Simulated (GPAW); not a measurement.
# CrB (Cmcm) in GPAW: single point with LDA

Aim: the single point of CrB with LDA.

Program: GPAW 26.7.0. These are calculated values, not measurements. Logs are shortened: lines on timing, memory, paths and dates and some standing lists are left out, and cuts for length are marked. The log counts tension as positive stress, the text compression.

### 1 The crystal as given

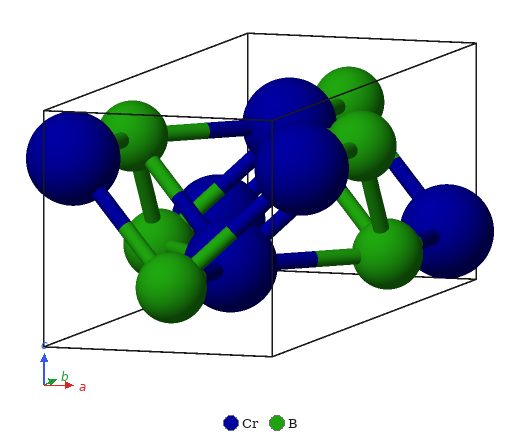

The structure, seen slightly off an axis (chromium blue, boron green).

### 2 Single point, LDA, collinear spin, ferromagnetic start

File run.py:

```python
from ase import Atoms
from ase.dft.bandgap import bandgap
from ase.io import write
from ase.units import GPa
from gpaw import GPAW, PW

atoms = Atoms(['Cr', 'Cr', 'B', 'B'],
              cell=[[1.4845, -3.929, 0.0],
                    [1.4845, 3.929, 0.0],
                    [0.0, 0.0, 2.932]],
              scaled_positions=[[0.1445, 0.8555, 0.25],
                                [0.8555, 0.1445, 0.75],
                                [0.435, 0.565, 0.25],
                                [0.565, 0.435, 0.75]],
              pbc=True)
atoms.set_initial_magnetic_moments([4.0, 4.0, 0.0, 0.0])

calc = GPAW(mode=PW(600),
            xc='LDA',
            kpts={'size': (8, 8, 7), 'gamma': True},
            occupations={'name': 'fermi-dirac', 'width': 0.05},
            nbands=23,
            maxiter=120,
            txt='gpaw.txt')
atoms.calc = calc
energy = atoms.get_potential_energy()
forces = atoms.get_forces()
stress = atoms.get_stress()
calc.write('gs.gpw')
write('result.traj', atoms)
print(f'Energy: {energy:.6f} eV')
print('Forces (eV/A):')
print(forces.round(4))
print('Stress (GPa):', (stress / GPa).round(3))
print('Moments:', calc.get_magnetic_moments().round(3))
print('Fermi level:', round(calc.get_fermi_level(), 4), 'eV')
print(f'Gap: {bandgap(calc)[0]:.4f} eV, direct: {bandgap(calc, direct=True)[0]:.4f} eV')
```

Potentials or basis: the program's PAW data sets (release 1.2.1) made for this functional, pw.

On the command line:

```sh
> OMP_NUM_THREADS=1 python run.py
```

gpaw.txt:

```text
__  _  _
 | _ |_)|_||  |
 |__||  | ||/\| - 26.7.0

Input parameters:
  mode=PW(ecut=600.0),
  kpts=MonkhorstPack(size=(8, 8, 7), gamma=True),
  maxiter=120,
  nbands=23,
  occupations=Occupations(name='fermi-dirac', width=0.05),
  xc=XC(name='LDA')

Diagonalizing LCAO Hamiltonian
Converting LCAO to pw mode

         B Cr
       CrB

Atoms  # Å, Bohr magnetons
|   | symbol |        x |         y |        z |    initial magnetic moments |
|---|--------|----------|-----------|----------|-----------------------------|
| 0 |     Cr | 1.484500 |  2.793519 | 0.733000 | ( 0.0000,  0.0000,  4.0000) |
| 1 |     Cr | 1.484500 | -2.793519 | 2.199000 | ( 0.0000,  0.0000,  4.0000) |
| 2 |      B | 1.484500 |  0.510770 | 0.733000 | ( 0.0000,  0.0000,  0.0000) |
| 3 |      B | 1.484500 | -0.510770 | 2.199000 | ( 0.0000,  0.0000,  0.0000) |

Unit cell  # Å
| periodic |        x |         y |        z |  lengths |     angles |
|----------|----------|-----------|----------|----------|------------|
|      yes | 1.484500 | -3.929000 | 0.000000 | 4.200093 |  90.000000 |
|      yes | 1.484500 |  3.929000 | 0.000000 | 4.200093 |  90.000000 |
|      yes | 0.000000 |  0.000000 | 2.932000 | 2.932000 | 138.603710 |

Number of symmetries: 4
Symmetry operations  # r_c * U_cc + t_c -> r_c
|   | kind |            matrix            |
|---|------|------------------------------|
| 0 |  E   |  1, 0, 0,  0, 1, 0,  0, 0, 1 |
| 1 |  C2  |  0, 1, 0,  1, 0, 0,  0, 0,-1 |
| 2 |  σ   |  0,-1, 0, -1, 0, 0,  0, 0, 1 |
| 3 |  i   | -1, 0, 0,  0,-1, 0,  0, 0,-1 |

BZ-sampling:
  Number of BZ points: 448
  Number of IBZ points: 129

  Monkhorst-Pack size: [8, 8, 7]
  Monkhorst-Pack shift: [0.0625, 0.0625, 0.0]

K-points  # in reciprocal-cell coordinates
|     |                                coordinates |     weight |
|-----|--------------------------------------------|------------|
|   0 | (  0.00000000,   0.00000000,   0.00000000) | 0.00223214 |
|   1 | (  0.00000000,   0.00000000,   0.14285714) | 0.00446429 |
|   2 | (  0.00000000,   0.00000000,   0.28571429) | 0.00446429 |
|   3 | (  0.00000000,   0.00000000,   0.42857143) | 0.00446429 |
|   4 | (  0.12500000,  -0.12500000,  -0.42857143) | 0.00446429 |
|   5 | (  0.12500000,  -0.12500000,  -0.28571429) | 0.00446429 |
|   6 | (  0.12500000,  -0.12500000,  -0.14285714) | 0.00446429 |
|   7 | (  0.12500000,  -0.12500000,   0.00000000) | 0.00446429 |
|   8 | (  0.12500000,  -0.12500000,   0.14285714) | 0.00446429 |
|   9 | (  0.12500000,  -0.12500000,   0.28571429) | 0.00446429 |
| ... |                                            |            |
| 128 | (  0.50000000,   0.50000000,   0.42857143) | 0.00446429 |

Plane wave coefficients: 1158
Cutoff: 600.0 eV

Spin-components: 2 (collinear spins)
Bands:           23
Projectors:      22
Spin-degeneracy: 1
Datatype:        complex128

Parallelization:
  kpt:    1
  domain: 1
  band:   1

Density:
  Valence electrons: 18.0
  Components: 2
  Grid points: [24 24 18]
  Charge: 0.0  # |e|

Potential:
  Grid points: [24 24 18]

species:
  Cr:
    name:    Chromium
    Z:       24.0
    valence: 6
    core:    18
    charge:  0.0  # [|e|]
    compensation charges:
      type: gauss
      rc: 0.35  # [Å]
      lmax: 2
    cutoffs:
      filter: 2.14  # [Å]
      core: 3.04  # [Å]
    projectors
    | kind |    occ | energy [eV] | rcut [Å] |
    |------|--------|-------------|----------|
    |   4s |  1.000 |      -4.191 |    1.164 |
    |   4p |  0.000 |      -1.079 |    1.217 |
    |   3d |  5.000 |      -3.128 |    1.111 |
    |    s |        |      23.021 |    1.164 |
    |    p |        |      26.132 |    1.217 |
    |    d |        |      24.083 |    1.111 |

    Using partial waves for Cr as LCAO basis

  B:
    name:    Boron
    Z:       5.0
    valence: 3
    core:    2
    charge:  0.0  # [|e|]
    compensation charges:
      type: gauss
      rc: 0.20  # [Å]
      lmax: 2
    cutoffs:
      filter: 1.14  # [Å]
      core: 1.42  # [Å]
    projectors
    | kind |    occ | energy [eV] | rcut [Å] |
    |------|--------|-------------|----------|
    |   2s |  2.000 |      -9.383 |    0.635 |
    |   2p |  1.000 |      -3.714 |    0.635 |
    |    s |        |      17.828 |    0.635 |
    |    p |        |      23.498 |    0.635 |
    |    d |        |       0.000 |    0.635 |

    Using partial waves for B as LCAO basis

Reference energy: -58378.595291  # eV

eigensolver:
  PPCG
  Converge bands: occupied
  niter=2

density mixing:
  MSR1-Mixer
  Pratt-step length: 0.05
  Maximum mixing coefficient: 0.75
  Old densities: 10
  SVD Regularization: 0.005
  Good broyden scale: 1.0
  Trust region scale: 1.0
  Backstep threshold: 4.0
  History deletion threshold: 6.0
  Fourier metric: weight=20.0, sigma=0.015

occupation numbers:
  Fermi-Dirac:
    width: 0.0500  # eV

poisson solver:
  ecut: 4800.0  # eV

xc functional:
  name: None

convergence criteria:
- Maximum [total energy] change in last 3 cyles: 0.0005 eV / valence electron
- Maximum integral of absolute [dens]ity change: 0.0001 electrons / valence electron
- Maximum integral of absolute [eigenst]ate change: 4e-08 eV^2 / valence electron
maximum number of iterations: 120

SCF iterations
|iter     | |      energy | eigst |  dens |  magmom |
|---------|-|-------------|-------|-------|---------|
|iter:   1| |  -36.785177 | +0.48 |       |  +7.9954|
|iter:   2| |  -36.591408 | -1.58 | -0.39 |  +7.7408|
|iter:   3| |  -37.288327 | -1.33 | -0.44 |  +5.0103|
|iter:   4| |  -38.006102 | -1.35 | -0.74 |  +2.0180|
|iter:   5| |  -38.109139 | -1.63 | -1.16 |  +0.5554|
|iter:   6| |  -38.156804 | -2.04 | -1.38 |  -0.2773|
|iter:   7| |  -38.170023 | -2.66 | -1.61 |  -0.1516|
|iter:   8| |  -38.170457 | -3.67 | -2.05 |  -0.0082|
|iter:   9| |  -38.170635c| -4.40 | -2.59 |  -0.0125|
|iter:  10| |  -38.170637c| -5.39 | -3.07 |  +0.0050|
|iter:  11| |  -38.170637c| -6.32 | -3.62 |  +0.0019|
|iter:  12| |  -38.170638c| -7.13 | -3.98 |  +0.0007|
|iter:  13| |  -38.170638c| -7.63c| -4.44c|  +0.0001|

Converged in 13 steps
Energy contributions relative to reference atoms: (reference = -58378.595291)

Energy contributions:
  Kinetic:         -20.327345
  Coulomb:           9.946554
  Zero:              0.274967
  External:          0.000000
  Xc:              -28.053380
  Entropy:          -0.022869
  Spinorbit:         0.000000
  ----------------------------
  Free energy:     -38.182072
  Extrapolated:    -38.170638

dipole moment: (0.000035, -0.000000, 0.000035)  # |e|*Ang

Total magnetic moment: (0.000000, 0.000000, 0.000115)

Local magnetic moments
|        x |        y |        z |
|----------|----------|----------|
| 0.000000 | 0.000000 | 0.000036 |  # Cr   0
| 0.000000 | 0.000000 | 0.000036 |  # Cr   1
| 0.000000 | 0.000000 | 0.000005 |  # B    2
| 0.000000 | 0.000000 | 0.000005 |  # B    3

Fermi level: 11.549
Eigenvalues  # (at kpt = [0.000, 0.000, 0.000])
| band index |      eig [eV] | occ [0-1] |      eig [eV] | occ [0-1] |
|------------|---------------|-----------|---------------|-----------|
|          0 |        -1.412 |     1.000 |        -1.412 |     1.000 |
|        ... |               |           |               |           |
|          2 |         7.786 |     1.000 |         7.786 |     1.000 |
|          3 |         8.054 |     1.000 |         8.054 |     1.000 |
|          4 |         8.279 |     1.000 |         8.279 |     1.000 |
|          5 |         8.474 |     1.000 |         8.474 |     1.000 |
|          6 |         9.814 |     1.000 |         9.814 |     1.000 |
|          7 |        10.779 |     1.000 |        10.779 |     1.000 |
[... 8 lines left out ...]
|         16 |        17.344 |     0.000 |        17.344 |     0.000 |
|         17 |        17.359 |     0.000 |        17.358 |     0.000 |
|        ... |               |           |               |           |
|         22 |        22.097 |     0.000 |        20.989 |     0.000 |

No gap
No difference between direct/indirect transitions

Forces  # eV/Ang
|       x |        y |        z |
|---------|----------|----------|
| 0.00000 |  0.05651 | -0.00000 |  # Cr   0
| 0.00000 | -0.05651 |  0.00000 |  # Cr   1
| 0.00000 | -0.10842 | -0.00000 |  # B    2
| 0.00000 |  0.10842 |  0.00000 |  # B    3

Stress tensor  # eV/Ang^3
|        x |         y |         z |
|----------|-----------|-----------|
| 0.145340 |  0.000000 |  0.000000 |
| 0.000000 |  0.124602 | -0.000000 |
| 0.000000 | -0.000000 |  0.130249 |

# Writing to gs.gpw (mode='')
```

Wall time 2.6 min (1 thread of Intel Xeon Platinum 8488C (Sapphire Rapids), shared host); peak memory 0.3 GiB.

Results:

```yaml
Free_energy: -38.1821 eV
Pressure: -21.4 GPa
Largest_force: 0.108 eV/Å
Band_gap_on_the_k_mesh: none (metal or under the smearing width)
Net_moment: 0.00 μB per cell
```

Forces in eV/Å, atoms in the order of the input:
```
Cr   0.000  0.057  0.000
Cr   0.000 -0.057  0.000
B    0.000 -0.108  0.000
B    0.000  0.108  0.000
```

Levels at points of the mesh, in eV from the Fermi level:
Spin up:
| k point | band 5 | band 6 | band 7 | band 8 | band 9 | band 10 | band 11 | band 12 | band 13 | band 14 |
| --- | --- | --- | --- | --- | --- | --- | --- | --- | --- | --- |
| (0.00, 0.00, 0.00) | -3.27 | -3.08 | -1.74 | -0.77 | -0.26 | -0.11 | 0.34 | 0.56 | 1.12 | 3.88 |
| (0.50, 0.00, 0.00) | -4.15 | -2.92 | -1.95 | -1.42 | -0.31 | -0.15 | 0.66 | 0.80 | 0.96 | 3.64 |
| (0.50, 0.50, 0.00) | -3.33 | -3.06 | -2.07 | -0.61 | -0.21 | 0.38 | 0.73 | 0.85 | 1.35 | 2.50 |
Spin down:
```csv
k point,band 5,band 6,band 7,band 8,band 9,band 10,band 11,band 12,band 13,band 14
"(0.00, 0.00, 0.00)",-3.27,-3.08,-1.74,-0.77,-0.26,-0.11,0.34,0.56,1.12,3.88
"(0.50, 0.00, 0.00)",-4.15,-2.92,-1.95,-1.42,-0.31,-0.15,0.66,0.80,0.96,3.64
"(0.50, 0.50, 0.00)",-3.33,-3.06,-2.07,-0.61,-0.21,0.38,0.73,0.85,1.35,2.50
```

Caveat: the cutoff is short for stress and forces, so pressures can be off by a GPa or more; the starting moments collapsed, and a magnetic state may lie lower; so large a pressure means that the cell lies far from this level's equilibrium, or that cutoff or potentials fall short.
